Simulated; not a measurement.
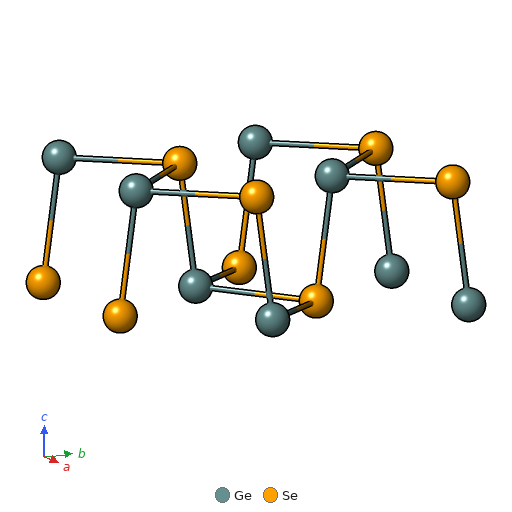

System: GeSe (a slab or sheet, periodic in two directions). The picture shows the slab (repeated in the plane, vacuum cut away).

The given structure:
```xyz
4
Lattice="3.9627 0.0000 0.0000 0.0000 4.2337 0.0000 0.0000 0.0000 31.5581" Properties=species:S:1:pos:R:3 pbc="T T T"
Ge    2.9720    2.5359   14.5675
Se    0.9907    0.0737   14.4789
Se    2.9720    2.1905   17.0792
Ge    0.9907    0.4190   16.9906
```

Input of one of the runs behind the figure:
```
crystal:
  lattice:
    - [4.0419553322, 0.0, 0.0]
    - [0.0, 4.3183758847, 0.0]
    - [0.0, 0.0, 31.5581319993]
  atoms:
    - { symbol: Ge, position: [0.75, 0.5989681805, 0.4616089275] }
    - { symbol: Se, position: [0.25, 0.0174007189, 0.4587952116] }
    - { symbol: Se, position: [0.75, 0.5174007189, 0.5412047884] }
    - { symbol: Ge, position: [0.25, 0.0989681805, 0.5383910725] }
  periodic: [true, true, false]
basis:
  ecutwfc: 420
kpoints:
  mp_grid: { grid: [8, 6, 1] }
  band_path:
    path:
      - [0, 0, 0]
      - [0.5, 0, 0]
      - [0.5, 0.5, 0]
      - [0, 0.5, 0]
      - [0, 0, 0]
      - [0.5, 0.5, 0]
    npoints: 8
hamiltonian:
  xc: pbe
  dispersion: d3bj
scf:
  occupations: { method: gaussian, width: 0.02 }
output:
  forces: true
  stress: true
  eigenvalues: true
  write_density: true
  write_potential: true
  elf: true
  volumetric_format: npy
relax:
  adjacent_minimum: "off"
  f_tol: 0.01
  max_steps: 40
```

Run as:
```bash
dft run input.yaml --threads 2 --pin off --max-ram 5120MiB --backend cpu --events-out ev --progress --plain --runs-dir out
```

Computed with an electronic-structure code: a free-standing sheet under strain in its plane, atoms relaxed at each strain, energy counts from the given unstrained cell, the sheet is isolated along c, plane waves with PAW datasets, Γ-centred k mesh. Level: PBE with D3(BJ), no spin polarisation.

- wave cutoff: 420 eV
- k mesh: 8×6×1
- occupations: Gaussian
- smearing width: 0.02 eV
- boundary: isolated
- strain kind: biaxial

Predict the energy change against strain. The strain takes the values −4, −2, 0, 2, 4, 7 %.

The energy rises on both sides of the starting structure, which is therefore the lowest of these points. The energy change is 150 meV/cell at strain −4 % and 259 meV/cell at 7 %; the lowest computed point is at strain 0 % (0 meV/cell), and no other minimum shows.

```csv
strain (%),energy change (meV/cell)
-4,150
-2,45
0,0
2,32
4,105
7,259
```

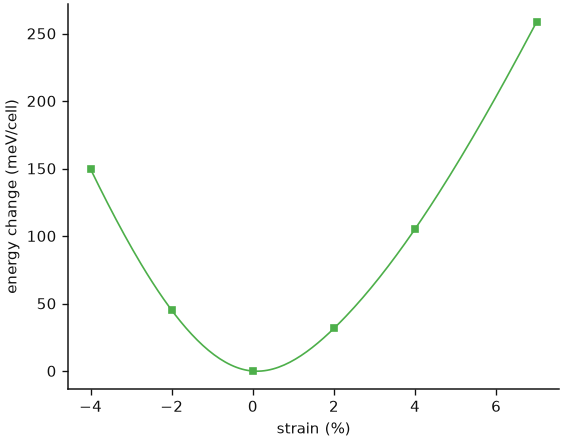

Caveats: gap smaller between mesh points.

Wall-clock times with 4 atoms in the input: PBE+D3(BJ) cell relaxation, 63 s on 2 threads of AMD EPYC 9R45 (Zen 5); PBE+D3(BJ) relaxation (5 runs), 99 s to 3 min each on 2 threads of Intel Xeon Platinum 8259CL (Skylake/Cascade Lake). This isn't a like-for-like benchmark. The hosts were shared, and the program was a development build.
